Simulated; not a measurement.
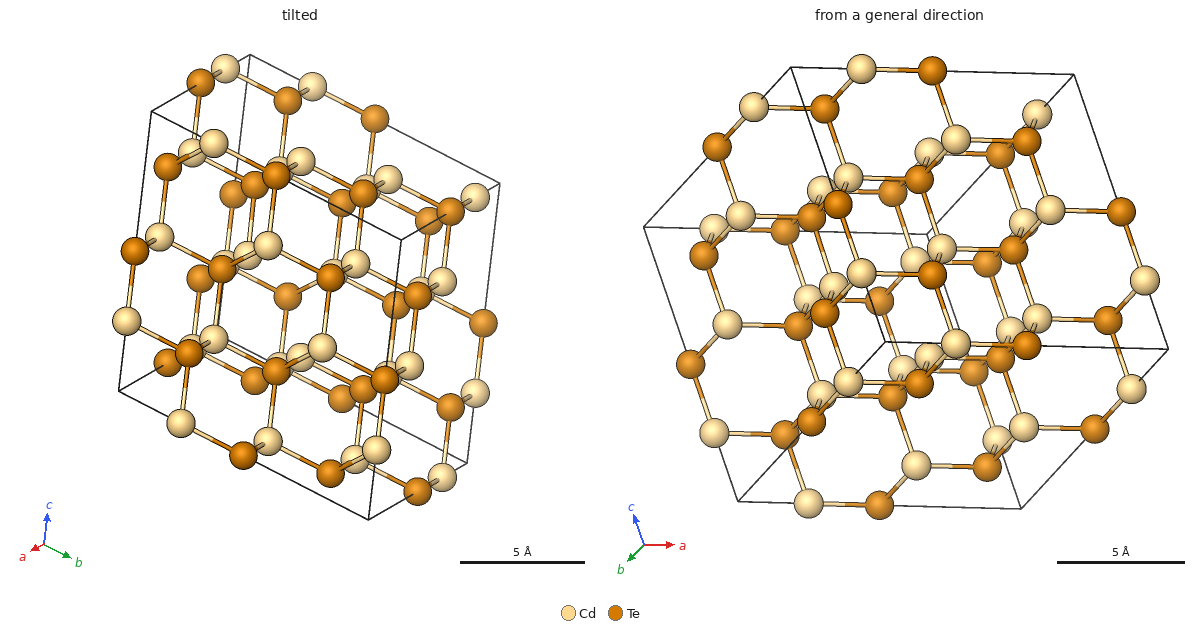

Ball-and-stick drawing of the structure, looking slightly off an axis and from a general direction. Thin lines show the supercell, with boundary atoms drawn in all their periodic places. The host is CdTe, in a cell of 32 sites, and the cell is neutral.

### Name the defect and give its surroundings.

A tellurium vacancy. Around the empty site lie four Cd at about 2.8 to 2.9 Å.

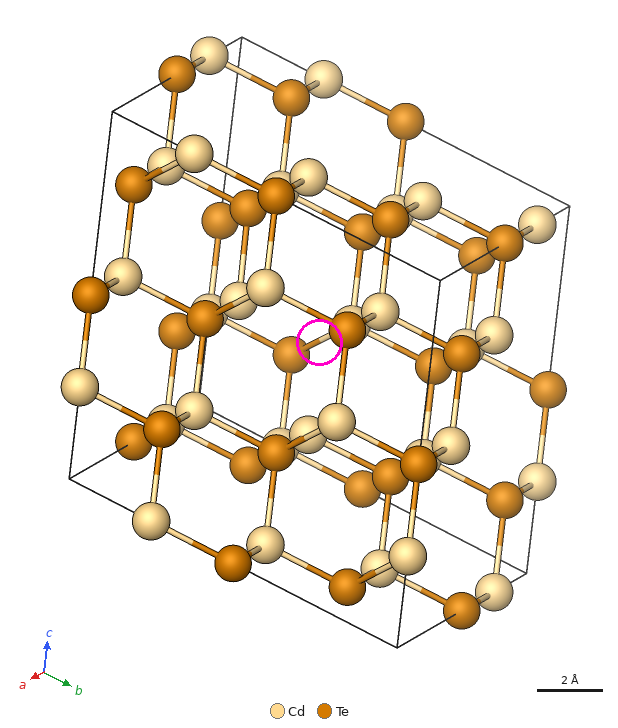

The same cell with a ring at the defect's site.

Starting structure: a structure listed in the Materials Project, repeated into a supercell with a point defect put in. Earlier steps of the study may have refined or changed the cell and positions. It was set up as input for a calculation with the program.

Timing: the PBE relaxation behind this (31 atoms in its input) was stopped at its time limit after 29 min of wall time on 8 threads of Arm Neoverse V1, with a peak memory of 12 GiB. The machine was shared, so the time is rough. The program was a development build.
